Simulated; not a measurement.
TaRu: several calculations on one system

Part 1: Relaxation

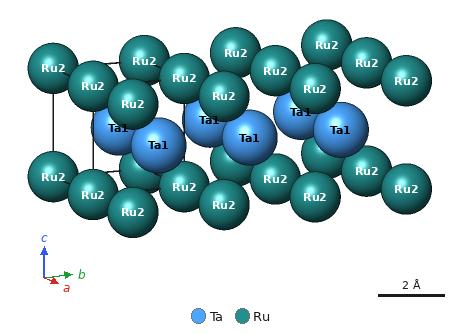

Starting structure of solid TaRu (set up in P4/mmm). A spheres-only model of the cell of the calculation, repeated 2 × 3 × 1 with one cell outlined, seen slightly off an axis.

These are results of DFT PBE, scalar-relativistic, plane waves, PAW, not measurements.

Input file:
```yaml
crystal:
  lattice:
    - [3.053, 0.0, 0.0]
    - [0.0, 3.053, 0.0]
    - [0.0, 0.0, 3.389]
  atoms:
    - { symbol: Ta, position: [0.5, 0.5, 0.5] }
    - { symbol: Ru, position: [0.0, 0.0, 0.0] }
basis:
  ecutwfc: 420
kpoints:
  mp_grid: { grid: [14, 14, 12] }
hamiltonian:
  xc: pbe
scf:
  occupations: { method: gaussian, width: 0.1 }
output:
  forces: true
  stress: true
  eigenvalues: true
  write_density: true
  write_potential: true
  elf: true
  volumetric_format: npy
relax:
  adjacent_minimum: "off"
  f_tol: 0.005
  max_steps: 80
  cell: { stress_tol: 0.05 }
```

Run as
```bash
dft run input.yaml --threads 1 --pin off --max-ram 2560MiB --backend cpu --events-out ev --progress --plain --runs-dir out
```

Predict the outcome.

Answer. The atoms keep their places relative to the cell (all moves are under 0.005 Å). The drawn cell changes as follows: a = b 3.053 → 3.056 Å (+0.1 %), c 3.389 → 3.423 Å (+1.0 %); the volume changes by +1.2 %. Some distances before and after: Ta1–Ta1 3.389 → 3.423 Å, Ta1–Ru2 2.744 → 2.757 Å. The space group stays P4/mmm (No. 123). After 3 accepted moves (5 points after the start) the energy has fallen by 2.3 meV per atom. All forces vanish by symmetry, so only the cell relaxes. The pressure goes from 3.12 to 0.00 GPa. The line search rejected the trial step at point 1 of the run, counted from 0. The SCF was repeated once at an unchanged geometry on a basis and grid sized afresh for the cell, which shifted the energy by 0.1 meV per atom at most. Cost: 55 s on 1 thread of Intel(R) Xeon(R) Processor @ 2.70GHz (shared host), peak memory 0.47 GiB.

History of the run:

```
step  E − E(0), meV/atom  pressure, GPa  volume, Å³/atom                      note
   0                0.00           3.12           15.794                          
   1                6.37          -6.02           16.395                  rejected
   2               -2.14           0.06           15.982                          
   3               -2.19          -0.29           16.004                          
   4               -2.24           0.00           15.986                          
   5               -2.32           0.00           15.986  same geometry, new basis
```

After the run, drawn alike:

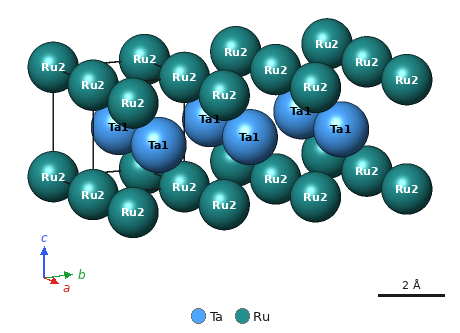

Part 2: Relaxation

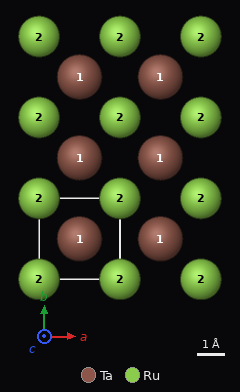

A crystal of TaRu (set up in P4/mmm), before the relaxation. Style: spheres-only. Shown: the cell of the calculation, repeated 2 × 3 × 1 with one cell outlined, along the c axis.

These are results of DFT PBEsol, scalar-relativistic, plane waves, PAW, not measurements.

Input file:
```yaml
crystal:
  lattice:
    - [3.053, 0.0, 0.0]
    - [0.0, 3.053, 0.0]
    - [0.0, 0.0, 3.389]
  atoms:
    - { symbol: Ta, position: [0.5, 0.5, 0.5] }
    - { symbol: Ru, position: [0.0, 0.0, 0.0] }
basis:
  ecutwfc: 420
kpoints:
  mp_grid: { grid: [14, 14, 12] }
hamiltonian:
  xc: pbesol
scf:
  occupations: { method: gaussian, width: 0.1 }
output:
  forces: true
  stress: true
  eigenvalues: true
relax:
  adjacent_minimum: "off"
  f_tol: 0.005
  max_steps: 80
  cell: { stress_tol: 0.05 }
```

Launched with:
```bash
dft run input.yaml --threads 1 --pin off --max-ram 2560MiB --backend cpu --events-out ev --progress --plain --runs-dir out
```

> Where does the relaxation end?

The energy falls by 5.7 meV per atom in 2 accepted moves (4 points after the start). All forces vanish by symmetry, so only the cell relaxes. The pressure goes from −5.23 to 0.01 GPa. The line search rejected the trial step at point 1 of the run, counted from 0. At 1 point the geometry stayed and the basis and grid were re-selected for the new cell (energy shift of 0.1 meV per atom at most each time). The atoms keep their places relative to the cell (all moves are under 0.005 Å). The drawn cell changes as follows: a = b 3.053 → 3.023 Å (−1.0 %), c 3.389 → 3.387 Å (−0.1 %); the volume changes by −2.0 %. Some distances before and after: Ta1–Ta1 3.053 → 3.023 Å, Ru2–Ru2 3.053 → 3.023 Å, Ta1–Ru2 2.744 → 2.727 Å. The space group stays P4/mmm (No. 123). The run took 90 s on 1 thread of Intel(R) Xeon(R) Processor @ 2.50GHz (Skylake/Cascade Lake), on a shared host, peak memory 0.46 GiB.

Step by step:

```csv
step,"E − E(0), meV/atom","pressure, GPa","volume, Å³/atom",note
0,0.00,-5.23,15.794,
1,25.69,14.10,14.781,rejected
2,-5.78,-0.45,15.508,
3,-5.84,0.01,15.482,
4,-5.73,0.01,15.482,"same geometry, new basis"
```

The end point in the same view:

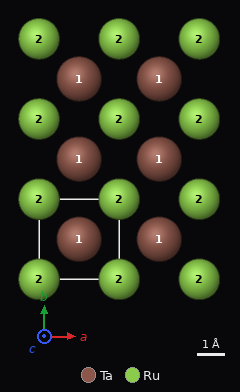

Part 3: A change

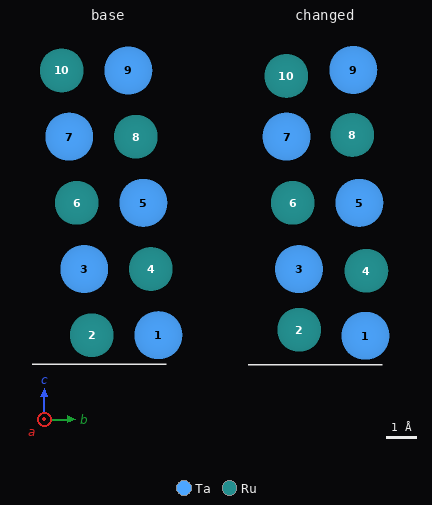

Left: a (1 0 1) slab of TaRu as cut from the relaxed bulk. Right: the same structure after one change, at the same scale. Style: spheres-only. Shown: the 2 × 1 repeat of the cell, outlined in the plane, without the vacuum, along the a axis.

These are results of DFT PBE, scalar-relativistic, plane waves, PAW, not measurements. Set-up: plane-wave cutoff 420 eV; occupations gaussian; smearing width 0.1 eV; no spin polarisation. The k-mesh is chosen for each cell (11×8×15, 11×8×1).

The atoms of the slab are relaxed at the bulk's in-plane cell.

**What does the change do?**

The surface energy (mean of the two faces) falls from 2.35 to 2.01 J/m². The top spacing, between the TaRu and TaRu planes, goes from 2.28 to 2.16 Å (−5.1 %), the bottom one (TaRu to TaRu) from 2.28 to 2.16 Å (−5.1 %). The top plane rumples by 0.21 Å. The cell stays as it was. The largest moves relative to the layer's centre, 0.35 Å, are those of Ru2 and Ru10. Ru10 goes at 58° to the normal (−c side). Largest moves by element: Ru 0.35 Å, Ta 0.31 Å. Near-neighbour distances before and after: Ru–Ru 3.423 → 3.049 Å, Ta–Ta 3.056 → 3.056 to 3.249 Å, Ru–Ta 2.757 → 2.589 to 2.805 Å, Ru–Ru 3.056 → 3.056 to 3.112 Å.
